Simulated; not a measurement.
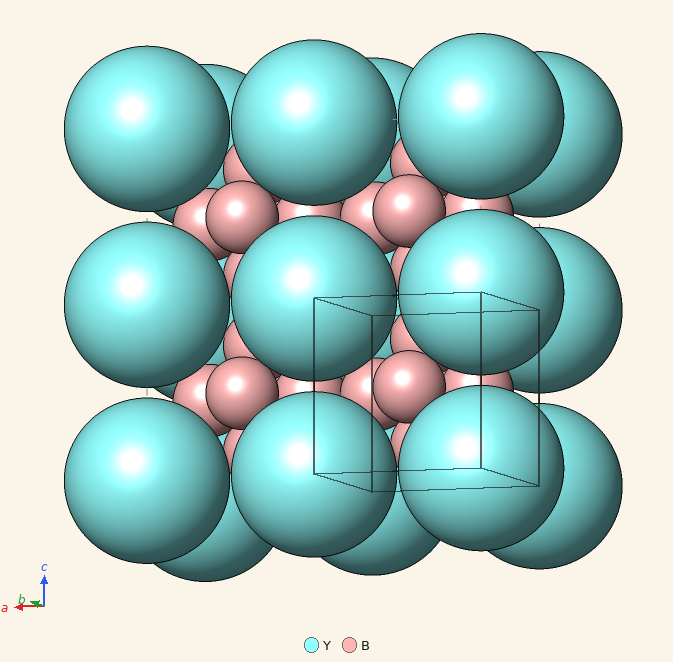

View from a general direction, drawn as a space-filling model. The structure is repeated 2×1×2 times; solid lines mark one conventional unit cell. Cell: a = 4.041 Å, b = 4.041 Å, c = 4.041 Å, α = 90.00°, β = 90.00°, γ = 90.00°.

Describe the crystal.

- It has the composition YB6.
- The symmetry is that of Pm-3m (No. 221), on a primitive cubic lattice.
- Structure type: CaB₆ type.
- Cell content 1 Y, 6 B; Z = 1.
- The coordination shell of Y holds 24 B at about 3.0 Å. The coordination shell of B holds five B and four Y (about 1.6 to 1.7 Å to B, 3.0 Å to Y).

The structure was taken from a structure as deposited in the Crystallography Open Database. The picture shows the end point of a geometry optimisation with DFT LDA, scalar-relativistic, plane waves, PAW.

The LDA cell relaxation behind this (7 atoms in its input) needed 22 s (wall time) on 2 threads of Arm Neoverse V1, with a peak memory of 0.38 GiB. The host was shared, so the time is rough. The program was a development build.
